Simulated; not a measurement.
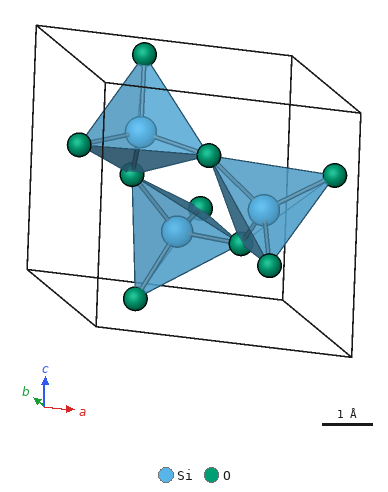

The input geometry (polyhedral view of the cell of the calculation, seen slightly off an axis; polyhedra are completed across the faces of the cell). An atom can appear more than once, as a periodic image.

## SiO$_{2}$: optical-spectrum calculation

System: SiO$_{2}$ (9 atoms in the cell).
Method: DFT LDA, scalar-relativistic, plane waves, PAW, no spin polarisation.

The structure derives from a Materials Project entry. It belongs to a series of runs on one base structure; here: independent-particle dielectric function.

What the program printed
```
scf.n_extra_bands = 36 over 24 filled bands (N_el = 48.0): the run solves 60 bands
Engine: dft, aarch64-unknown-linux-gnu
Pseudopotentials: kind: paw
Pseudopotential: Si, paw, valence charge 4, recommended cutoff 420 eV (normal), Si.paw
Pseudopotential: O, paw, valence charge 6, recommended cutoff 420 eV (normal), O.paw
Functional definition: SPW92
  exchange = slater_x
  correlation = pw_c
Crystal: 9 atoms, lattice volume = 141.735 Å³
Basis set: ecut = 420 eV, 2775 PW (Γ)
Bands: 60, of which v1, the nominal top of the filled ones, is band 24 counted from 1 (23 counted from 0)
Symmetry: 6 space group operations
Space group: R32 (ITA 155), of the structure as read, at distance tolerance 5.2e-5 Å
k-points: 32 of 216 (time reversal used)
Non-local potential: Si, projectors of the file, l = 0: 2, l = 1: 2, l = 2: 2
Non-local potential: O, projectors of the file, l = 0: 2, l = 1: 2, l = 2: 1
PAW form: soft (Blöchl's): semilocal exchange-correlation on the pseudo side does not see the compensation charge
PAW frozen core: Si, regenerated for the run's functional, and the local potential with it (the file was generated under x = pbe(κ = 0.804, μ = 0.2195149727645171), c = pbe(β = 0.06672455060314922))
PAW frozen core: O, regenerated for the run's functional, and the local potential with it (the file was generated under x = pbe(κ = 0.804, μ = 0.2195149727645171), c = pbe(β = 0.06672455060314922))
PAW one-centre angular grid: Si, 110 points (default); XC on 64 Gauss nodes
PAW one-centre angular grid: O, 110 points (default); XC on 64 Gauss nodes
Initial density: read from a saved state, or passed on in memory by an earlier SCF of this step, an earlier step, the calling program or the single point that the run made first
Initial wavefunctions: pseudopotential atomic-orbital guess
Functional: x = slater, c = lda
iter 1 solved again at ethr=2.16e-7 eV; its pass at ethr=3.10e-3 eV (dr2=1.04e-4 eV) is discarded
SCF iter   1: F=—  HF=-5167.776163 eV  |F-HF|=—  |Δ(HF+E_count)|=         —  Δρ=1.35e-6  dr2=1.21e-9  ethr=2.16e-7  ⟨swp⟩=9.4  Hψ=17174  notcnv=0  defer=4
eigensolver tolerance schedule: the retry pair's looser diagonalisation over-reported the residual by 85830.99 of it (diagonalisation noise at an unbounded share of the residual, at the tolerance the schedule requests for it); recorded, not acted on — ethr = c·dr2/N_el stays at c = 1.0e-1
preconditioner: auto → Resta (q_TF=auto, 2.278 Å⁻¹)  ε∞=2.0  [insulator: Δε(μ)=5.588 eV  Ē_g=22.049 eV  σ=0.010 eV  W_gap=1.00  n_scr=24 (ndim 8)  ℏωp=21.6 eV  f_vac=0.283  D(μ)=0.00/eV (n_scr^D=0)  ε∞_Penn≈2.0]
SCF iter   2: F=—  HF=-5167.776159 eV  |F-HF|=—  |Δ(HF+E_count)|=   3.49e-6  Δρ=1.10e-6  dr2=1.02e-9  ethr=2.51e-12  ⟨swp⟩=3.3  Hψ=3571  notcnv=0  defer=2
SCF iter   3: F=—  HF=-5167.776159 eV  |F-HF|=—  |Δ(HF+E_count)|=  2.54e-10  Δρ=5.46e-7  dr2=2.24e-10  ethr=2.13e-12  ⟨swp⟩=1.3  Hψ=1824  notcnv=0  defer=2
SCF iter   4: F=—  HF=-5167.776159 eV  |F-HF|=—  |Δ(HF+E_count)|=  4.91e-11  Δρ=3.12e-7  dr2=6.62e-11  ethr=1.00e-12  ⟨swp⟩=1.0  Hψ=1625  notcnv=0  defer=2
SCF iter   5: F=—  HF=-5167.776159 eV  |F-HF|=—  |Δ(HF+E_count)|=  1.73e-11  Δρ=1.42e-7  dr2=1.35e-11  ethr=1.00e-12  ⟨swp⟩=1.0  Hψ=1625  notcnv=0  defer=2
SCF iter   6: F=-5167.776159 eV  HF=-5167.776159 eV  |F-HF|=1.82e-12  |Δ(HF+E_count)|=  1.82e-12  Δρ=7.16e-8  dr2=3.38e-12  ethr=1.00e-12  ⟨swp⟩=4.9  Hψ=5904  notcnv=0
SCF 1 converged in 6 iterations: F = -5167.776159 eV  dr2 = 3.38e-12
  greatest PAW one-centre occupation: 0.859 electrons in one spin orbital (limit 2), on the O atom at site 5 (counted from 0), in its partial waves of l = 0
NSCF: frozen V_eff on 32 k-points
Optics k sum: 0 of 32 k-points
Optics k sum: 2 of 32 k-points
Optics k sum: 4 of 32 k-points
Optics k sum: 5 of 32 k-points
Optics k sum: 7 of 32 k-points
Optics k sum: 8 of 32 k-points
Optics k sum: 10 of 32 k-points
Optics k sum: 12 of 32 k-points
Optics k sum: 13 of 32 k-points
Optics k sum: 15 of 32 k-points
Optics k sum: 16 of 32 k-points
Optics k sum: 18 of 32 k-points
Optics k sum: 20 of 32 k-points
Optics k sum: 21 of 32 k-points
Optics k sum: 23 of 32 k-points
Optics k sum: 24 of 32 k-points
Optics k sum: 26 of 32 k-points
Optics k sum: 28 of 32 k-points
Optics k sum: 29 of 32 k-points
Optics k sum: 31 of 32 k-points
Optics k sum: 32 of 32 k-points
Optics k sum: 0 of 32 k-points
Optics k sum: 2 of 32 k-points
Optics k sum: 4 of 32 k-points
Optics k sum: 5 of 32 k-points
Optics k sum: 7 of 32 k-points
Optics k sum: 8 of 32 k-points
Optics k sum: 10 of 32 k-points
Optics k sum: 12 of 32 k-points
Optics k sum: 13 of 32 k-points
Optics k sum: 15 of 32 k-points
Optics k sum: 16 of 32 k-points
Optics k sum: 18 of 32 k-points
Optics k sum: 20 of 32 k-points
Optics k sum: 21 of 32 k-points
Optics k sum: 23 of 32 k-points
Optics k sum: 24 of 32 k-points
Optics k sum: 26 of 32 k-points
Optics k sum: 28 of 32 k-points
Optics k sum: 29 of 32 k-points
Optics k sum: 31 of 32 k-points
Optics k sum: 32 of 32 k-points
NSCF: frozen V_eff on 1 k-points
NSCF: frozen V_eff on 1 k-points
SCF converged after 6 iterations
Free energy (F): -5167.776159 eV
Harris-Foulkes:  -5167.776159 eV  (|F-HF|=1.82e-12)
Internal energy: -5167.776159 eV  (E = F + TS)
E sigma→0 (E₀):  -5167.776159 eV
Fermi energy:    2.878568 eV
--- Per-component energies (eV) ---
  E_band       = -318.762575
  E_kinetic    = 1202.065666
  E_local      = -3836.732673  (includes V_loc(G=0)·N_el)
  E_nonlocal   = 376.841800
  E_hartree    = 1441.218415
  E_xc         = -602.476626
  E_vxc        = -705.036018  (∫ρ·V_xc dr)
  E_paw        = -2349.005143  (= ΣΔE_a)
  E_vpaw       = -238.354096  (= ΣTr[D̂ρ^β])
  E_aug_tail   = 0.015875  (compensation charges beyond the density's cutoff)
  E_ewald      = -1400.537993
  E_core_change = 0.834521  (= ΣΔE_core)
  E_smearing   = -0.000000  (= −TS)
  E_closure    = 0.000000  (closes the sum)
  Σ components = -5167.776159   (vs F -5167.776159, Δ=0.00e0)
--- Band table (eV; the first three rows and the last of 32) ---
  k-point 0: bands = ["-19.0841", "-17.4412", "-17.4412", "-16.9950", "-16.8400", "-16.8400", "-8.2226", "-8.2226", "-5.6093", "-4.8902", "-4.8902", "-4.5029", "-3.6835", "-2.5549", "-2.5549", "-1.7620", "-1.6905", "-1.6905", "-1.6124", "-0.7735", "-0.7735", "-0.2820", "-0.2820", "0.0845", "5.6726", "9.1589", "9.3313", "9.4868", "9.4868", "10.1975", "10.1975", "11.0423", "11.0423", "11.0423", "11.1189", "13.2025", "13.2025", "14.0578", "14.0578", "14.4955", "15.1758", "15.4595", "15.4595", "15.6804", "16.2898", "16.5936", "16.5936", "16.7686", "18.1637", "18.1637", "20.0669", "20.0669", "21.1067", "21.1323", "21.1323", "21.4450", "21.9048", "21.9048", "21.9495", "23.9912"]
  k-point 1: bands = ["-19.0351", "-17.6858", "-17.2788", "-16.9797", "-16.8741", "-16.8028", "-8.5057", "-7.7993", "-5.6017", "-4.9832", "-4.8452", "-4.5448", "-3.6685", "-2.5999", "-2.4787", "-1.9010", "-1.7071", "-1.6802", "-1.5646", "-0.8149", "-0.7581", "-0.4816", "-0.1445", "0.0183", "5.9327", "8.9027", "9.3192", "9.5599", "9.6913", "10.1375", "10.4146", "10.9313", "11.0421", "11.1423", "11.3461", "12.9291", "13.0784", "13.9196", "14.0740", "14.6160", "15.1477", "15.1742", "15.3566", "15.5978", "16.0983", "16.4480", "17.0860", "17.4915", "17.7779", "18.7163", "19.8213", "20.1257", "20.5255", "20.8329", "21.1546", "21.4308", "21.6486", "21.9746", "22.9675", "23.2195"]
  k-point 2: bands = ["-18.9138", "-17.9497", "-17.2053", "-16.9362", "-16.8906", "-16.7900", "-8.6595", "-7.3113", "-5.6137", "-5.1114", "-4.8300", "-4.6401", "-3.6424", "-2.6409", "-2.3828", "-2.1613", "-1.6534", "-1.6369", "-1.5465", "-0.8821", "-0.7949", "-0.6797", "-0.1630", "0.0117", "6.6041", "8.3992", "9.0106", "9.6505", "10.0360", "10.3266", "10.8269", "11.0117", "11.1878", "11.3121", "11.5102", "12.4919", "12.7861", "13.5580", "13.9151", "14.5595", "14.9098", "15.0241", "15.2945", "15.4347", "16.2021", "16.7998", "17.5514", "17.8989", "18.2390", "19.0659", "19.5319", "19.7004", "20.2305", "20.5771", "20.9027", "21.3446", "21.8063", "22.1767", "22.3962", "22.9311"]
  k-point 31: bands = ["-18.1837", "-18.0948", "-18.0948", "-16.9135", "-16.8014", "-16.8014", "-7.4201", "-6.6310", "-6.6310", "-5.4840", "-4.7815", "-4.7815", "-3.6119", "-2.8104", "-2.3356", "-2.3356", "-2.0573", "-1.0791", "-1.0791", "-0.9339", "-0.9339", "-0.9319", "-0.7141", "-0.7141", "8.6473", "9.0583", "9.5005", "9.5005", "10.1279", "10.1279", "10.9277", "11.0045", "11.9974", "11.9974", "12.1534", "12.1534", "12.6241", "12.6241", "13.0649", "13.3810", "14.6494", "14.6494", "15.5110", "16.0325", "16.7779", "16.7779", "17.7229", "17.7229", "18.4981", "18.4981", "18.5027", "18.9405", "19.4218", "20.8282", "20.8282", "20.9767", "20.9767", "21.2607", "22.3153", "22.3948"]
```

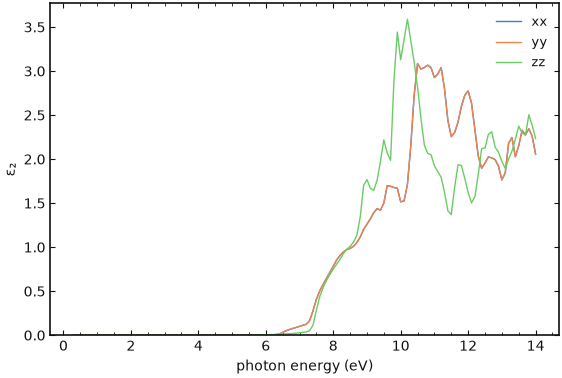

Imaginary part of the dielectric function from interband transitions of independent particles. Its largest value, about 3 on average over the axes, is at 10.5 eV.

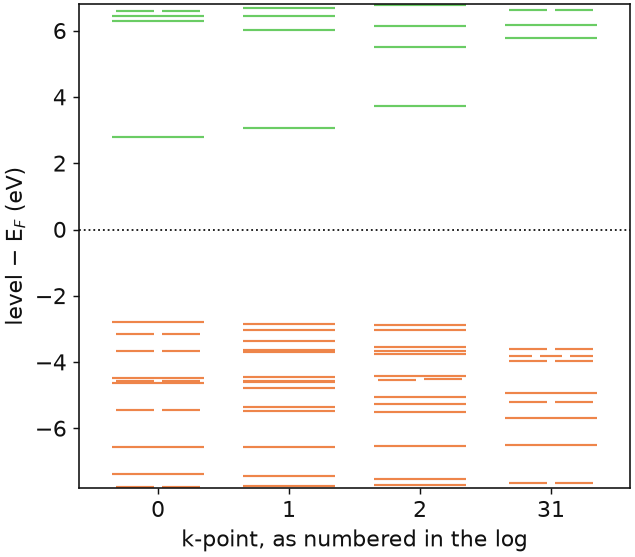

Kohn–Sham levels near the Fermi level (dotted) at the few k-points that the log prints; levels within 0.02 eV of each other stand side by side. Among these points the highest filled and lowest empty levels are 5.59 eV apart, which is the gap on the mesh.

The run was set up as follows.

The input
```yaml
crystal:
  lattice:
    - [3.9619876946, 2.287454662, 2.6065188632]
    - [-3.9619876946, 2.287454662, 2.6065188632]
    - [0.0, -4.5749093239, 2.6065188633]
  atoms:
    - { symbol: Si, position: [0.7153624012, 0.2846375988, 0.5] }
    - { symbol: Si, position: [0.5, 0.7153624012, 0.2846375988] }
    - { symbol: Si, position: [0.2846375988, 0.5, 0.7153624012] }
    - { symbol: O, position: [0.3090247458, 0.6909752542, 0.5] }
    - { symbol: O, position: [0.5, 0.3090247458, 0.6909752542] }
    - { symbol: O, position: [0.6909752542, 0.5, 0.3090247458] }
    - { symbol: O, position: [0.0, 0.333479383, 0.666520617] }
    - { symbol: O, position: [0.666520617, 0.0, 0.333479383] }
    - { symbol: O, position: [0.333479383, 0.666520617, 0.0] }
basis:
  ecutwfc: 420
kpoints:
  mp_grid: { grid: [6, 6, 6] }
hamiltonian:
  xc: lda
scf:
  occupations: { method: gaussian, width: 0.01 }
  n_extra_bands: 36
output:
  eigenvalues: true
  optics: { e_range: [0, 14], sigma: 0.1, nscf_kmesh: { grid: [6, 6, 6] } }
checkpoint:
  read: start.run
  write: ck
  compress: false
  write_wavefunctions: false
  write_every: 100000
```

Launched with:
```bash
dft run input.yaml --threads 4 --pin off --max-ram 12288MiB --backend cpu --events-out ev --progress --plain --runs-dir out
```

Results in brief

| quantity | value |
| --- | --- |
| outcome | converged |
| space group (tolerance 0.01 Å) | R32 (155) |
| electrons treated | 48 |
| free energy | −5167.7762 eV |
| Fermi energy | 2.879 eV |
| gap on the k-point mesh | 5.59 eV |
| hardware | 4 threads of Arm Neoverse V1, 24 GiB of memory available, shared host |
| wall time | 65 s (CPU time 4.3 min) |
| peak memory | 1.3 GiB |
